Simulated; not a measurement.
## Single-point calculation, with input and output: GdIn$_{3}$ (part 2 of 2)

GdIn$_{3}$ (Pm-3m, 4 atoms in the cell); DFT, PBE, PAW with the program's default frozen-core files, fully relativistic files with spin-orbit coupling; cutoff 420 eV, 5×5×5 k-mesh, Fermi–Dirac smearing of 0.1 eV. The structure derives from a Materials Project entry. It belongs to a series of runs on one base structure; here: spin-orbit coupling, moments along 001, PAW files.

Geometry of the input (Å; fractional positions):
```
4.6393  0.0000  0.0000
0.0000  4.6393  0.0000
0.0000  0.0000  4.6393
Gd 0.0000  0.0000  0.0000
In 0.5000  0.0000  0.5000
In 0.0000  0.5000  0.5000
In 0.5000  0.5000  0.0000
```

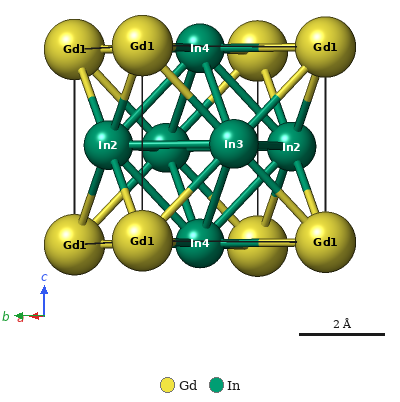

Figure 1. The structure as given in the input (ball-and-stick view of the cell of the calculation, seen at an oblique angle; atoms are numbered from 1 in the order of the input).

**Output, continued**
```
SCF iter   1: F=—  HF=-26142.818307 eV  |F-HF|=—  |Δ(HF+E_count)|=         —  Δρ=1.50e-1  dr2=3.33e1  dr2_m=5.18e0  ethr=3.10e-3  |M|=5.94e0 ∫|m|=5.99e0 μB  |m|>n=0.0e0 m-floor=0.0e0 τ_xc=0.0e0 mc-row=0.0e0  β_m=0.30  ⟨swp⟩=6.3  Hψ=5541  notcnv=0
preconditioner: auto → Kerker (q_TF=auto, 2.485 Å⁻¹)  [metal: Δε(μ)=0.006 eV  Ē_g=11.055 eV  σ=0.100 eV  W_gap=0.02  n_scr=26 (ndim 8)  ℏωp=27.6 eV  f_vac=0.000  D(μ)=10.22/eV (n_scr^D=146)]
spin=Noncollinear: Kerker preconditioning applied to the charge; magnetization (m_x, m_y, m_z) channels mix plain (no charge-response kernel on spin).
SCF iter   2: F=—  HF=-26147.537246 eV  |F-HF|=—  |Δ(HF+E_count)|=    4.72e0  Δρ=2.57e-1  dr2=6.03e1  dr2_m=2.26e0  ethr=3.10e-3  |M|=5.66e0 ∫|m|=5.75e0 μB  |m|>n=0.0e0 m-floor=0.0e0 τ_xc=1.5e-3 mc-row=0.0e0  β_m=0.30  ⟨swp⟩=7.8  Hψ=3657  notcnv=0  defer=1
SCF iter   3: F=—  HF=-26142.476750 eV  |F-HF|=—  |Δ(HF+E_count)|=    5.06e0  Δρ=2.20e-1  dr2=1.39e0  dr2_m=1.11e1  ethr=3.10e-3  |M|=6.98e0 ∫|m|=7.17e0 μB  |m|>n=0.0e0 m-floor=0.0e0 τ_xc=1.3e-3 mc-row=0.0e0  β_m=1.00  ⟨swp⟩=4.0  Hψ=3318  notcnv=0  defer=1
SCF iter   4: F=—  HF=-26142.022210 eV  |F-HF|=—  |Δ(HF+E_count)|=   4.55e-1  Δρ=1.78e-1  dr2=3.46e1  dr2_m=4.99e0  ethr=2.44e-3  |M|=5.17e0 ∫|m|=5.20e0 μB  |m|>n=0.0e0 m-floor=0.0e0 τ_xc=8.3e-4 mc-row=0.0e0  β_m=0.30  ⟨swp⟩=3.4  Hψ=3235  notcnv=0
SCF iter   5: F=—  HF=-26142.454647 eV  |F-HF|=—  |Δ(HF+E_count)|=   4.32e-1  Δρ=9.30e-2  dr2=1.39e0  dr2_m=1.98e0  ethr=2.44e-3  |M|=6.96e0 ∫|m|=7.13e0 μB  |m|>n=0.0e0 m-floor=0.0e0 τ_xc=1.2e-3 mc-row=0.0e0  β_m=1.00  ⟨swp⟩=4.7  Hψ=2964  notcnv=0  defer=2
SCF iter   6: F=—  HF=-26142.337376 eV  |F-HF|=—  |Δ(HF+E_count)|=   1.17e-1  Δρ=3.92e-2  dr2=1.71e0  dr2_m=6.11e-3  ethr=2.43e-3  |M|=6.98e0 ∫|m|=7.16e0 μB  |m|>n=0.0e0 m-floor=0.0e0 τ_xc=8.6e-4 mc-row=0.0e0  β_m=1.00  ⟨swp⟩=3.1  Hψ=2808  notcnv=0
SCF iter   7: F=—  HF=-26142.960567 eV  |F-HF|=—  |Δ(HF+E_count)|=   6.23e-1  Δρ=3.34e-2  dr2=1.28e0  dr2_m=1.41e-3  ethr=2.43e-3  |M|=6.99e0 ∫|m|=7.17e0 μB  |m|>n=0.0e0 m-floor=0.0e0 τ_xc=5.2e-4 mc-row=0.0e0  β_m=0.30  ⟨swp⟩=2.6  Hψ=1491  notcnv=0
Mixer restart at iter 7: flushing history
spin-set hold released at iteration 7 (site moments contracting): the magnetisation degrees of freedom join the quasi-Newton model from the next iteration; the mixer history was flushed
SCF iter   8: F=—  HF=-26143.103273 eV  |F-HF|=—  |Δ(HF+E_count)|=   1.43e-1  Δρ=1.12e-2  dr2=1.81e-1  dr2_m=1.83e-3  ethr=2.24e-3  |M|=6.94e0 ∫|m|=7.13e0 μB  |m|>n=0.0e0 m-floor=0.0e0 τ_xc=4.2e-4 mc-row=0.0e0  β_m=0.58  ⟨swp⟩=3.6  Hψ=2916  notcnv=0
SCF iter   9: F=—  HF=-26143.622415 eV  |F-HF|=—  |Δ(HF+E_count)|=   5.19e-1  Δρ=2.01e-2  dr2=4.46e-1  dr2_m=9.82e-4  ethr=3.17e-4  |M|=6.98e0 ∫|m|=7.18e0 μB  |m|>n=0.0e0 m-floor=0.0e0 τ_xc=4.0e-4 mc-row=0.0e0  β_m=0.51  ⟨swp⟩=4.1  Hψ=2954  notcnv=0
SCF iter  10: F=—  HF=-26143.462607 eV  |F-HF|=—  |Δ(HF+E_count)|=   1.60e-1  Δρ=2.34e-3  dr2=1.84e-3  dr2_m=1.25e-3  ethr=3.17e-4  |M|=6.90e0 ∫|m|=7.12e0 μB  |m|>n=0.0e0 m-floor=0.0e0 τ_xc=3.9e-4 mc-row=0.0e0  β_m=0.74  ⟨swp⟩=4.4  Hψ=3145  notcnv=0
SCF iter  11: F=—  HF=-26143.464707 eV  |F-HF|=—  |Δ(HF+E_count)|=   2.10e-3  Δρ=1.59e-3  dr2=1.77e-3  dr2_m=5.76e-4  ethr=3.22e-6  |M|=6.89e0 ∫|m|=7.10e0 μB  |m|>n=0.0e0 m-floor=0.0e0 τ_xc=4.2e-4 mc-row=0.0e0  β_m=0.87  ⟨swp⟩=2.9  Hψ=2709  notcnv=0
SCF iter  12: F=—  HF=-26143.465075 eV  |F-HF|=—  |Δ(HF+E_count)|=   3.68e-4  Δρ=3.69e-4  dr2=2.26e-4  dr2_m=7.61e-6  ethr=3.10e-6  |M|=6.89e0 ∫|m|=7.11e0 μB  |m|>n=0.0e0 m-floor=0.0e0 τ_xc=4.3e-4 mc-row=0.0e0  β_m=0.94  ⟨swp⟩=2.0  Hψ=2442  notcnv=0
SCF iter  13: F=—  HF=-26143.465040 eV  |F-HF|=—  |Δ(HF+E_count)|=   3.57e-5  Δρ=2.84e-4  dr2=9.92e-5  dr2_m=1.85e-5  ethr=3.96e-7  |M|=6.89e0 ∫|m|=7.11e0 μB  |m|>n=0.0e0 m-floor=0.0e0 τ_xc=4.4e-4 mc-row=0.0e0  β_m=0.92  ⟨swp⟩=2.0  Hψ=2350  notcnv=0
SCF iter  14: F=—  HF=-26143.465033 eV  |F-HF|=—  |Δ(HF+E_count)|=   7.05e-6  Δρ=5.13e-5  dr2=5.65e-6  dr2_m=1.69e-7  ethr=1.74e-7  |M|=6.89e0 ∫|m|=7.11e0 μB  |m|>n=0.0e0 m-floor=0.0e0 τ_xc=4.4e-4 mc-row=0.0e0  β_m=0.96  ⟨swp⟩=1.9  Hψ=1365  notcnv=0
SCF iter  15: F=—  HF=-26143.465025 eV  |F-HF|=—  |Δ(HF+E_count)|=   7.65e-6  Δρ=4.79e-5  dr2=3.50e-6  dr2_m=5.26e-7  ethr=9.91e-9  |M|=6.89e0 ∫|m|=7.11e0 μB  |m|>n=0.0e0 m-floor=0.0e0 τ_xc=4.4e-4 mc-row=0.0e0  β_m=0.98  ⟨swp⟩=2.0  Hψ=1597  notcnv=0
SCF iter  16: F=—  HF=-26143.465111 eV  |F-HF|=—  |Δ(HF+E_count)|=   8.55e-5  Δρ=3.08e-5  dr2=1.08e-6  dr2_m=2.17e-7  ethr=6.13e-9  |M|=6.89e0 ∫|m|=7.11e0 μB  |m|>n=0.0e0 m-floor=0.0e0 τ_xc=4.4e-4 mc-row=0.0e0  β_m=0.94  ⟨swp⟩=1.6  Hψ=1281  notcnv=0
SCF iter  17: F=—  HF=-26143.465110 eV  |F-HF|=—  |Δ(HF+E_count)|=   1.48e-7  Δρ=5.63e-6  dr2=3.33e-8  dr2_m=6.91e-9  ethr=1.90e-9  |M|=6.89e0 ∫|m|=7.11e0 μB  |m|>n=0.0e0 m-floor=0.0e0 τ_xc=4.4e-4 mc-row=0.0e0  β_m=0.97  ⟨swp⟩=2.0  Hψ=1507  notcnv=0
SCF iter  18: F=-26143.465110 eV  HF=-26143.465110 eV  |F-HF|=2.07e-10  |Δ(HF+E_count)|=   2.97e-9  Δρ=5.00e-7  dr2=3.56e-10  dr2_m=4.09e-12  ethr=1.75e-12  |M|=6.89e0 ∫|m|=7.11e0 μB  |m|>n=0.0e0 m-floor=0.0e0 τ_xc=4.4e-4 mc-row=0.0e0  ⟨swp⟩=2.7  Hψ=4720  notcnv=0
SCF 1 converged in 18 iterations: F = -26143.465110 eV  dr2 = 3.56e-10
  greatest PAW one-centre occupation: 0.988 electrons in one spin orbital (limit 2), on the Gd atom at site 0 (counted from 0), in its partial waves of l = 0
SCF converged after 18 iterations
Magnetization: |M| = 6.8890 μB,  M = (-0.0000, +0.0000, -6.8890) μB
Absolute magnetization: 7.1034 μB (∫|m|, with the PAW one-centre terms)
  site 0: m = (-0.0000, -0.0000, -6.9208) μB, |m| = 6.9208 μB  (R = 1.35 Å)
  site 1: m = (-0.0000, -0.0000, +0.0254) μB, |m| = 0.0254 μB  (R = 1.35 Å)
  site 2: m = (+0.0000, +0.0000, +0.0254) μB, |m| = 0.0254 μB  (R = 1.35 Å)
  site 3: m = (-0.0000, +0.0000, +0.0253) μB, |m| = 0.0253 μB  (R = 1.35 Å)
Free energy (F): -26143.465110 eV
Harris-Foulkes:  -26143.465110 eV  (|F-HF|=2.07e-10)
Internal energy: -26143.378195 eV  (E = F + TS)
E sigma→0 (E₀):  -26143.421653 eV
Entropy (-TS):   -0.086915 eV (-21.729 meV/atom)
Fermi energy:    12.232521 eV
--- Per-component energies (eV) ---
  E_band       = -17.851283
  E_kinetic    = 1131.993921
  E_local      = -5045.385883  (includes V_loc(G=0)·N_el)
  E_nonlocal   = 1388.432625
  E_hartree    = 2034.718455
  E_xc         = -881.964848
  E_vxc        = -554.328268  (∫ρ·V_xc dr)
  E_paw        = -18926.178226  (= ΣΔE_a)
  E_vpaw       = -1007.999368  (= ΣTr[D̂ρ^β])
  E_aug_tail   = 0.000079  (compensation charges beyond the density's cutoff)
  E_ewald      = -5844.994317
  E_smearing   = -0.086915  (= −TS)
  E_closure    = 0.000000  (closes the sum)
  Σ components = -26143.465110   (vs F -26143.465110, Δ=0.00e0)
--- Occupation matrices: 1 shell (Löwdin-built; ε = 2.00e-2, provisional) ---
  Gd0 f_4F: site group Oh (m-3m)
  Gd0 f_4F spinor Tr n = 7.1457  λ = 0.010 0.013 0.015 0.015 0.027 0.034 0.038 0.998 0.998 0.998 0.999 0.999 1.000 1.000  [7× z3 0.14 (T2u 0.43) G3/2u(0.56) | 7× x(x2-3y2) 0.14 (T1u 0.43) G3/2u(0.58)]
  Tr n, λ and their labels are of the run-group-symmetrised matrices; stabiliser: 16 of 96 elements of G0×{1,Θ} (closed), max defect 3.7e-15 at τ = 4.2e-3
settings of this run that can trade accuracy for cost: output.eigenvalues: false. Do not mix this run's numbers with those of runs without the same settings; the input reference describes each key
```

**File occupations.tsv**
```
# site	symbol	l	channel	k	occupation	cluster	real_ylm_label	real_ylm_weight	cubic_label	cubic_weight	pseudocubic_irrep	site_irrep	w_site_irrep	cell_site_irrep	w_cell_site_irrep
# projection_atom_Gd: [Kr 4d10] 4f7 5s2 5p6 5d1 6s2
# site_irrep/w_site_irrep = the cluster's dominant irrep under the shell's site group (Mulliken, in the setting of the per-shell frame z, x; double-valued rows on a spinor block under rep=spin_orbital) and its weight, the cluster's purity; - without a site group
# cell_site_irrep/w_cell_site_irrep = the same under the site's group on the run's cell, the crystal's operations that keep its lattice, with its own per-shell comment where it differs; - as there, and where that group is no smaller or either group is refused
# per-shell comment: orbit = the lowest-index site symmetry-equivalent to the shell's (equal orbit: frames transported one onto the other, site_irrep comparable row by row); site group = Schoenflies (Hermann-Mauguin) with its order |G| and the Cartesian reference frame z, x its Mulliken setting refers to; rep = the representation it acts by
# run-wide comments: labels = the matrices that occupation, Tr n and the labels are of; stabiliser = how many of the operations of the cell's group, counted once without and once with time reversal, leave the matrices, ahead of any post-hoc average, as they are within tolerance, on spinors without spin-orbit coupling up to a turn of all spins (closed: these form a group); max_defect = the most by which one of these changes a shell's matrix (Frobenius norm, both spins together: an unpolarised matrix counts once for each spin)
# basis = Löwdin-built
# labels = run-group-symmetrised matrices
# epsilon = 2.000000e-2 provisional = true under_converged = false
# stabiliser = 16/96 closed max_defect = 3.674618e-15 tolerance = 4.242641e-3
# site 0 Gd l=3_4F: orbit=0, site group Oh (m-3m), |G|=48, z=[0.000000, 0.000000, 1.000000], x=[1.000000, 0.000000, 0.000000], rep=spin_orbital
0	Gd	3_4F	spinor	0	0.010062	0	z3	0.1429	z3	0.1429	T2u	G3/2u	0.5636	-	-
0	Gd	3_4F	spinor	1	0.012942	0	z3	0.1429	z3	0.1429	T2u	G3/2u	0.5636	-	-
0	Gd	3_4F	spinor	2	0.015277	0	z3	0.1429	z3	0.1429	T2u	G3/2u	0.5636	-	-
0	Gd	3_4F	spinor	3	0.015465	0	z3	0.1429	z3	0.1429	T2u	G3/2u	0.5636	-	-
0	Gd	3_4F	spinor	4	0.026945	0	z3	0.1429	z3	0.1429	T2u	G3/2u	0.5636	-	-
0	Gd	3_4F	spinor	5	0.034045	0	z3	0.1429	z3	0.1429	T2u	G3/2u	0.5636	-	-
0	Gd	3_4F	spinor	6	0.037992	0	z3	0.1429	z3	0.1429	T2u	G3/2u	0.5636	-	-
0	Gd	3_4F	spinor	7	0.998249	1	x(x2-3y2)	0.1430	x3	0.1429	T1u	G3/2u	0.5792	-	-
0	Gd	3_4F	spinor	8	0.998295	1	x(x2-3y2)	0.1430	x3	0.1429	T1u	G3/2u	0.5792	-	-
0	Gd	3_4F	spinor	9	0.998346	1	x(x2-3y2)	0.1430	x3	0.1429	T1u	G3/2u	0.5792	-	-
0	Gd	3_4F	spinor	10	0.999463	1	x(x2-3y2)	0.1430	x3	0.1429	T1u	G3/2u	0.5792	-	-
0	Gd	3_4F	spinor	11	0.999494	1	x(x2-3y2)	0.1430	x3	0.1429	T1u	G3/2u	0.5792	-	-
0	Gd	3_4F	spinor	12	0.999534	1	x(x2-3y2)	0.1430	x3	0.1429	T1u	G3/2u	0.5792	-	-
0	Gd	3_4F	spinor	13	0.999587	1	x(x2-3y2)	0.1430	x3	0.1429	T1u	G3/2u	0.5792	-	-
# Tr n = 7.145695
```

**File rho_z.tsv**
```
# z_ang	rho[e/angstrom^3]	m_x[e/angstrom^3]	m_y[e/angstrom^3]	m_z[e/angstrom^3]	m_norm[e/angstrom^3]
# format = dft-planar-average/11
# lattice	4.639340270	0.000000000	0.000000000
# lattice	0.000000000	4.639340270	0.000000000
# lattice	0.000000000	0.000000000	4.639340270
# sites	4
# site	64	0.000000000	0.000000000	0.000000000
# site	49	2.319670135	0.000000000	2.319670135
# site	49	0.000000000	2.319670135	2.319670135
# site	49	2.319670135	2.319670135	0.000000000
0.000000	1.284287e0	-8.987370e-22	-3.527314e-21	-4.183832e-1	4.194266e-1
0.144979	1.205877e0	-9.825582e-20	-1.016440e-20	-3.742873e-1	3.753620e-1
0.289959	1.000229e0	1.524659e-19	1.524659e-20	-2.667234e-1	2.678906e-1
0.434938	7.399285e-1	-2.032879e-20	-2.371692e-20	-1.500245e-1	1.513413e-1
0.579918	5.020249e-1	1.863472e-20	8.470329e-22	-6.707114e-2	6.856981e-2
0.724897	3.315375e-1	-5.505714e-21	7.623297e-21	-2.576894e-2	2.741635e-2
0.869876	2.317186e-1	-1.858179e-20	7.517417e-21	-1.036619e-2	1.212120e-2
1.014856	1.829566e-1	-1.176582e-20	-1.588187e-21	-4.906433e-3	6.742458e-3
1.159835	1.667804e-1	-5.512332e-21	1.766858e-21	-2.367626e-3	4.320515e-3
1.304814	1.747478e-1	-4.195460e-21	5.399835e-21	-9.101880e-4	3.028930e-3
1.449794	2.087026e-1	-1.503483e-20	-2.858736e-21	4.210730e-5	2.298968e-3
1.594773	2.832364e-1	-2.587421e-20	3.361662e-21	7.276147e-4	1.856802e-3
1.739753	4.177566e-1	-1.629877e-20	9.529121e-22	1.207526e-3	1.628843e-3
1.884732	6.149353e-1	-1.474367e-20	3.652830e-21	1.508131e-3	1.600813e-3
2.029711	8.428432e-1	-1.690757e-20	1.396281e-20	1.669169e-3	1.802832e-3
2.174691	1.033415e0	-6.888760e-21	-6.114519e-21	1.738143e-3	2.005084e-3
2.319670	1.108869e0	-2.477597e-22	1.556023e-21	1.755387e-3	2.080878e-3
2.464650	1.033415e0	1.521185e-20	1.872737e-21	1.738143e-3	2.005084e-3
2.609629	8.428432e-1	2.527202e-20	-4.122668e-21	1.669169e-3	1.802832e-3
2.754608	6.149353e-1	1.808548e-20	4.513097e-21	1.508131e-3	1.600813e-3
2.899588	4.177566e-1	1.102466e-20	-1.058791e-21	1.207526e-3	1.628843e-3
3.044567	2.832364e-1	1.610686e-20	-1.032321e-21	7.276147e-4	1.856802e-3
3.189546	2.087026e-1	-4.341044e-21	-3.917527e-21	4.210730e-5	2.298968e-3
3.334526	1.747478e-1	1.588187e-22	-1.641126e-21	-9.101880e-4	3.028930e-3
3.479505	1.667804e-1	1.312239e-20	7.610062e-22	-2.367626e-3	4.320515e-3
3.624485	1.829566e-1	1.671567e-20	-8.735027e-22	-4.906433e-3	6.742458e-3
3.769464	2.317186e-1	1.651714e-20	-3.282253e-21	-1.036619e-2	1.212120e-2
3.914443	3.315375e-1	-8.470329e-22	-6.776264e-21	-2.576894e-2	2.741635e-2
4.059423	5.020249e-1	1.355253e-20	-1.694066e-21	-6.707114e-2	6.856981e-2
4.204402	7.399285e-1	-1.694066e-21	5.082198e-21	-1.500245e-1	1.513413e-1
4.349382	1.000229e0	-1.287490e-19	-3.218725e-20	-2.667234e-1	2.678906e-1
4.494361	1.205877e0	-1.524659e-20	-1.185846e-20	-3.742873e-1	3.753620e-1
```

**File v_z.tsv**
```
# z_ang	v_es[eV]	v_tot[eV]	b_x[eV]	b_y[eV]	b_z[eV]
# format = dft-planar-average/11
# xc	pbe
# density_cutoff_ev	1680
# datasets	Gd=:simpson_from_first_knot:soft	In=:simpson_from_first_knot:soft
# lattice	4.639340270	0.000000000	0.000000000
# lattice	0.000000000	4.639340270	0.000000000
# lattice	0.000000000	0.000000000	4.639340270
# sites	4
# site	64	0.000000000	0.000000000	0.000000000
# site	49	2.319670135	0.000000000	2.319670135
# site	49	0.000000000	2.319670135	2.319670135
# site	49	2.319670135	2.319670135	0.000000000
0.000000	5.613823e-1	-1.212564e1	-2.891477e-21	1.367968e-21	8.975639e-2
0.144979	8.776271e-1	-1.168165e1	-5.293956e-22	4.764560e-21	9.020776e-2
0.289959	1.810085e0	-1.036595e1	7.030373e-20	-1.207022e-20	9.105825e-2
0.434938	3.300704e0	-8.262129e0	-2.109641e-19	3.372250e-20	9.185563e-2
0.579918	5.229335e0	-5.568144e0	1.085261e-20	2.578157e-20	9.098812e-2
0.724897	7.377781e0	-2.640774e0	-1.416663e-19	-8.470329e-21	8.508111e-2
0.869876	9.379089e0	-3.168914e-3	-2.435220e-21	-5.717472e-21	7.055020e-2
1.014856	1.077468e1	1.815102e0	-1.461132e-20	-8.893846e-21	5.000356e-2
1.159835	1.134860e1	2.574893e0	-1.979940e-20	1.079967e-20	3.109175e-2
1.304814	1.117355e1	2.330490e0	-2.954027e-20	-2.032879e-20	1.606013e-2
1.449794	1.016104e1	9.746605e-1	-1.094790e-19	4.658681e-21	1.958330e-3
1.594773	8.455667e0	-1.340752e0	3.472835e-20	1.694066e-21	-1.097158e-2
1.739753	6.516945e0	-4.063756e0	-2.964615e-21	1.037615e-20	-1.863975e-2
1.884732	4.740013e0	-6.625341e0	-1.784063e-20	1.111731e-20	-2.191872e-2
2.029711	3.389525e0	-8.607040e0	-1.577599e-20	4.552802e-21	-2.330118e-2
2.174691	2.579920e0	-9.817419e0	-1.138201e-21	6.352747e-21	-2.318373e-2
2.319670	2.317022e0	-1.021454e1	8.773616e-22	-2.407054e-21	-2.289951e-2
2.464650	2.579920e0	-9.817419e0	-3.811648e-21	-4.711621e-21	-2.318373e-2
2.609629	3.389525e0	-8.607040e0	1.741711e-20	-5.135137e-21	-2.330118e-2
2.754608	4.740013e0	-6.625341e0	5.987464e-20	-1.042909e-20	-2.191872e-2
2.899588	6.516945e0	-4.063756e0	1.715242e-20	-4.023406e-21	-1.863975e-2
3.044567	8.455667e0	-1.340752e0	7.199780e-21	2.752857e-20	-1.097158e-2
3.189546	1.016104e1	9.746605e-1	2.075231e-20	1.376429e-20	1.958330e-3
3.334526	1.117355e1	2.330490e0	-1.122319e-20	4.235165e-21	1.606013e-2
3.479505	1.134860e1	2.574893e0	-1.227139e-19	2.541099e-21	3.109175e-2
3.624485	1.077468e1	1.815102e0	5.537478e-20	3.642242e-20	5.000356e-2
3.769464	9.379089e0	-3.168914e-3	-3.811648e-20	6.246868e-21	7.055020e-2
3.914443	7.377781e0	-2.640774e0	1.307607e-19	-6.352747e-22	8.508111e-2
4.059423	5.229335e0	-5.568144e0	2.742269e-20	-2.101701e-20	9.098812e-2
4.204402	3.300704e0	-8.262129e0	1.261550e-19	-1.373782e-20	9.185563e-2
4.349382	1.810085e0	-1.036595e1	1.736418e-20	-1.439956e-20	9.105825e-2
4.494361	8.776271e-1	-1.168165e1	3.483423e-20	1.164670e-20	9.020776e-2
```

**Results in brief**

- outcome: converged
- space group (tolerance 0.01 Å): Pm-3m (221)
- electrons treated: 57
- free energy: −26143.4651 eV
- Fermi energy: 12.233 eV
- net moment of the cell: 6.89 μB
- integrated absolute moment: 7.10 μB
- hardware: 2 threads of Arm Neoverse V1, 24 GiB of memory available, shared host
- wall time: 51 s (CPU time 99 s)
- peak memory: 0.8 GiB
